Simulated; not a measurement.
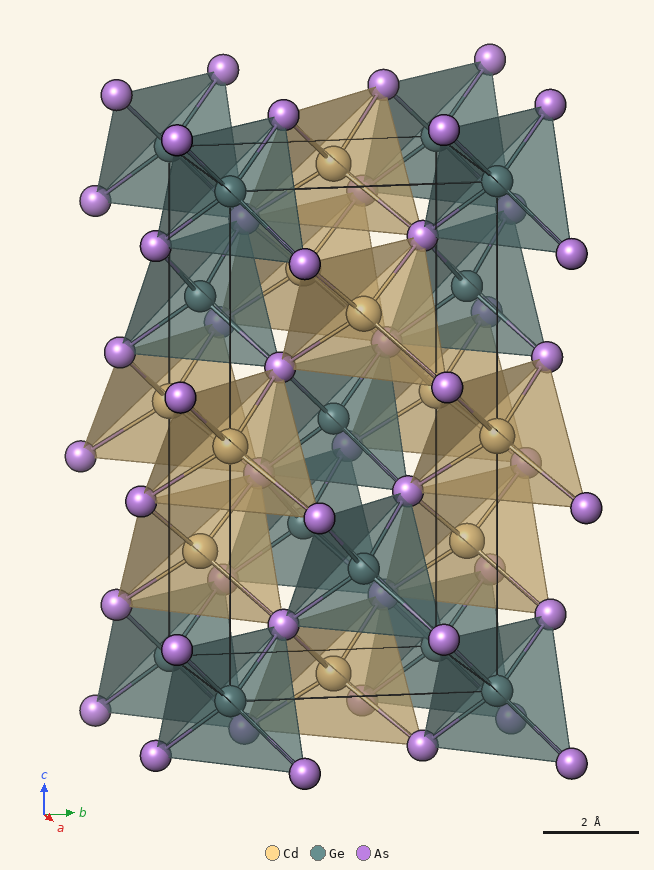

The image is a polyhedral drawing of a crystal, viewed slightly off an axis. The frame is the conventional unit cell; atoms at its boundary are shown with their periodic copies. Some neighbours outside the box are added.

CdGeAs$_{2}$, chalcopyrite, space group I-42d (No. 122), a = 5.801 Å, b = 5.801 Å, c = 10.965 Å, α = 90.00°, β = 90.00°, γ = 90.00°. The structure comes from a structure listed in the Materials Project. The cell was then strained or its atoms displaced on purpose. It went into a calculation with the program.

This one geometry was computed with an electronic-structure code (DFT, plane waves, PAW) at three levels of theory: HSE06, r2SCAN and PBE. It was relaxed with r2SCAN and then strained.

Question: Which level gives the highest pressure at this volume, and what does that say about its equilibrium volume?

Answer: Highest: PBE (9.3 GPa), which points to the largest equilibrium volume. Lowest, with the smallest volume: HSE06 (7.2 GPa) and r2SCAN (6.9 GPa). Levels within 0.5 GPa of each other can't be told apart.

Question: How does the band gap change with the level of theory?

Answer: PBE: a gap of 0.21 eV, direct; r2SCAN: a gap of 0.65 eV, direct; HSE06: a gap of 1.04 eV, direct.

Question: Collect the results in a table.

Answer:
| level | cutoff (eV) | k-mesh of the run's cell | gap (eV) | pressure (GPa) |
| --- | --- | --- | --- | --- |
| HSE06 | 420 | 4×4×4 | 1.04 | 7.2 |
| r2SCAN | 500 | 6×6×6 | 0.65 | 6.9 |
| PBE | 420 | 6×6×6 | 0.21 | 9.3 |

Gaps are taken on the k-mesh, the band path or extra points of each run.

Wall times with 8 atoms in the input: PBE single point, 16 s on 2 threads; r2SCAN single point, 31 s on 2 threads; HSE06 single point, 2.5 min on one NVIDIA H100 GPU, with 2 threads. They ran on 2 threads of AMD EPYC 7R13 (Zen 3), plus one NVIDIA H100 GPU for one of the runs. This isn't a like-for-like benchmark. The hosts were shared with other jobs. The program was a development build.
